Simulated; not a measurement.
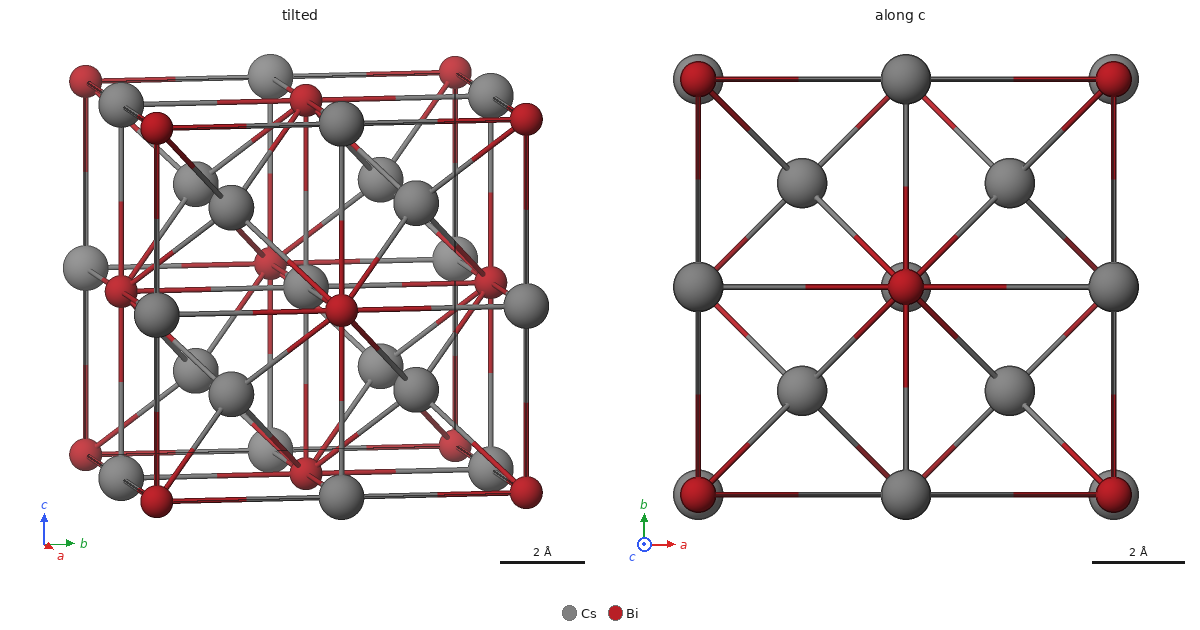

We look at a ball-and-stick model of the crystal slightly off an axis and along the c axis. Atoms at the boundary of the conventional unit cell (the box) are drawn once for each face, edge or corner they touch.

Edges and angles: a = 9.051 Å, b = 9.051 Å, c = 9.051 Å, α = 90.00°, β = 90.00°, γ = 90.00°.

Pairs joined by sticks: Bi–Cs up to 4.94 Å (cut-off distances).

Find the formula by counting the atoms in the cell.

Cs3Bi. The cell holds 12 Cs, 4 Bi, counting shared atoms by their share.

Which of the Bravais lattices applies?

Face-centred cubic.

State the space group and its number.

Fm-3m (No. 225), with Cs on 8c, Cs on 4b and Bi on 4a.

What is the name of this structure type?

D0₃ (BiF₃ or Fe₃Al type).

The model was built from a structure listed in the Materials Project. The cell was then strained or its atoms displaced on purpose. The program was used for an electronic-structure calculation on it.

The PBE single point behind this (4 atoms in its input) took 4.5 s (wall time) on one thread (processor not recorded). The program was a development build.
